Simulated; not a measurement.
Consider FeI₂.

The calculation's input:

```
crystal:
  lattice:
    - [3.9853987121, 0.0, 0.0]
    - [-1.9926993561, 3.4514565289, 0.0]
    - [0.0, 0.0, 6.6587726007]
  atoms:
    - { symbol: I, position: [0.6666666667, 0.3333333333, 0.75] }
    - { symbol: I, position: [0.3333333333, 0.6666666667, 0.25] }
    - { symbol: Fe, position: [0.0, 0.0, 0.0], spin: 3.0 }
hamiltonian:
  xc: pbesol
  pseudopotentials: { kind: paw }
magnetization:
  spin_polarized: true
kpoints:
  mp_grid: { grid: [8, 8, 4] }
scf:
  occupations: { method: fermi_dirac, width: 0.05 }
output:
  forces: true
  stress: true
  eigenvalues: true
  write_density: true
  write_potential: true
  elf: true
  volumetric_format: npy
```

Run with:

```sh
dft run input.yaml --threads 2 --pin off --max-ram 5632MiB --backend cpu --events-out ev --progress --plain --runs-dir out
```

Below, planes, directions and counts refer to the conventional cell (a = 3.99 Å, b = 3.99 Å, c = 6.66 Å, α = 90.00°, β = 90.00°, γ = 120.00°).

Space group P-3m1; not relaxed (largest force 0.6 eV/Å); computed pressure about −3 GPa in this cell; spin-polarised.

These are results of an electronic-structure code, Kohn-Sham DFT of a periodic cell, PBEsol, built-in PAW, not measurements.

### What will maps of the valence pseudo-density, electron localisation function and spin density show?

Fe–I (2.84 Å): ρ is about 0.31 e/Å³ halfway, with its minimum of 0.26 e/Å³ about 1.2 Å from Fe; the ELF is about 0.60 at the midpoint.
The largest spin moments sit on Fe: +3.4 μB in one cell of 3 atoms, with smaller moments on other sites: I (up to +0.16 μB): parallel main moments, as the calculation's own cell holds one site of this kind. The cell of the calculation (3 atoms) carries 4.0 μB of net spin moment.

### Does the calculation give a band gap?

It has no gap at the Fermi level in this calculation; for some compounds with open d or f shells that is a failure of the functional, or of the magnetic order tried, and not a property.

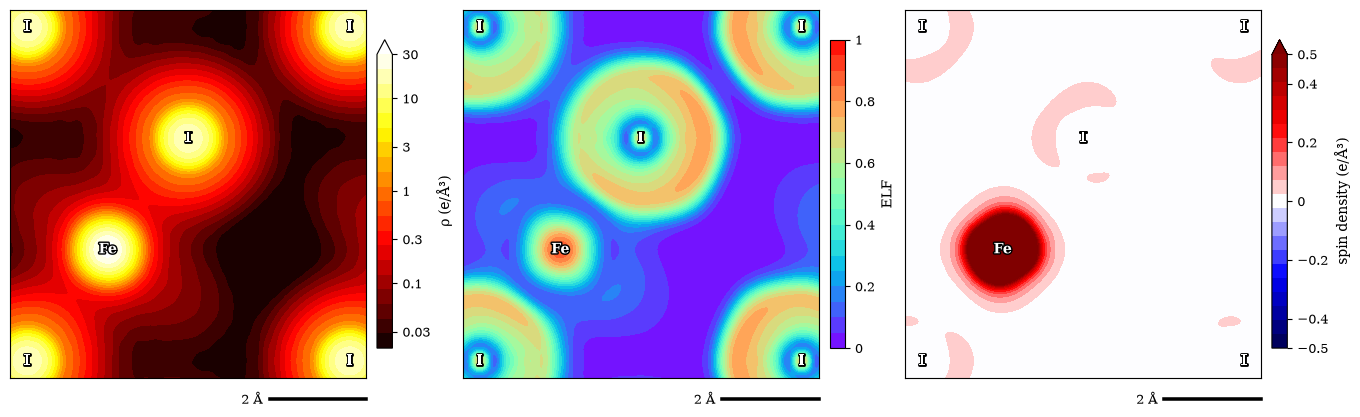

Computed valence pseudo-density, electron localisation function and spin density on the (110) plane of the conventional cell, in this order. 

The density is the valence pseudo-density of a PAW calculation; it isn't the true density close to the nuclei.

Cost: the PBEsol single point behind this (3 atoms in its input) took 10 s on 2 threads of Arm Neoverse V2, with a peak memory of 0.47 GiB. The host was shared, so the time is rough. The program was a development build.
